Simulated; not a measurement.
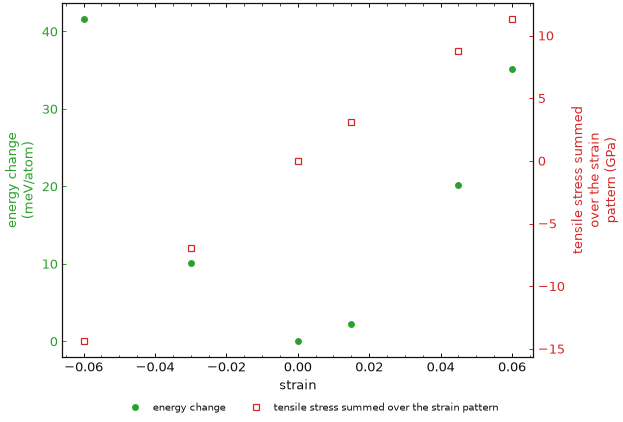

Method: homogeneous strain of a crystal along one Voigt pattern with engineering shear, fractional coordinates fixed, by plane-wave density functional theory with PAW datasets, free energies less that of the undisturbed cell; scalar-relativistic. Level: r2SCAN, no spin polarisation.

- wave cutoff: 500 eV
- k mesh: 10×10×6
- occupations: Gaussian
- smearing width: 0.15 eV
- k shift: (0, 0, 0) (mesh steps)
- start: relaxed
- strain pattern: (0, 0, 1, 0, 0, 0) (xx yy zz yz xz xy with engineering shear)

Structure:
```yaml
crystal:
  lattice:
    - [3.90163, 0.00000, 0.00000]
    - [0.00000, 4.02272, 0.00000]
    - [0.00000, 0.00000, 8.07057]
  atoms:
    - { symbol: Ti, position: [0.00000, 0.50000, 0.26487] }
    - { symbol: Ti, position: [0.00000, 0.50000, 0.73513] }
    - { symbol: Ti, position: [0.50000, 0.50000, 0.00000] }
    - { symbol: Al, position: [0.00000, 0.00000, 0.00000] }
    - { symbol: Al, position: [0.00000, 0.00000, 0.50000] }
    - { symbol: Al, position: [0.50000, 0.50000, 0.50000] }
    - { symbol: Al, position: [0.50000, 0.00000, 0.24233] }
    - { symbol: Al, position: [0.50000, 0.00000, 0.75767] }
```

**Figure.** Energy change and tensile stress summed over the strain pattern against strain for Ti₃Al₅, space group Pmmm (No. 47).

The energy rises on both sides of the starting structure, which is therefore the lowest of these points. The energy change is 41.61 meV/atom at strain −0.060 and 35.10 meV/atom at 0.060; the lowest computed point is at strain 0.000 (0.00 meV/atom), and no other minimum shows among the points. The tensile stress summed over the strain pattern rises from −14.4 GPa at strain −0.060 to 11.3 GPa at 0.060, and changes sign near 0.000.

Run times: 6 of the runs behind this (r2SCAN single point; inputs of 8 atoms) needed 34 to 46 s of wall time each (median 38 s), on 2 threads of Intel Xeon Platinum 8259CL (Skylake/Cascade Lake). Launch command: `dft run input.yaml --threads 2 --pin off --max-ram 5120MiB --backend cpu --events-out ev --progress --plain --runs-dir out`. The hosts were shared, and the program was a development build.
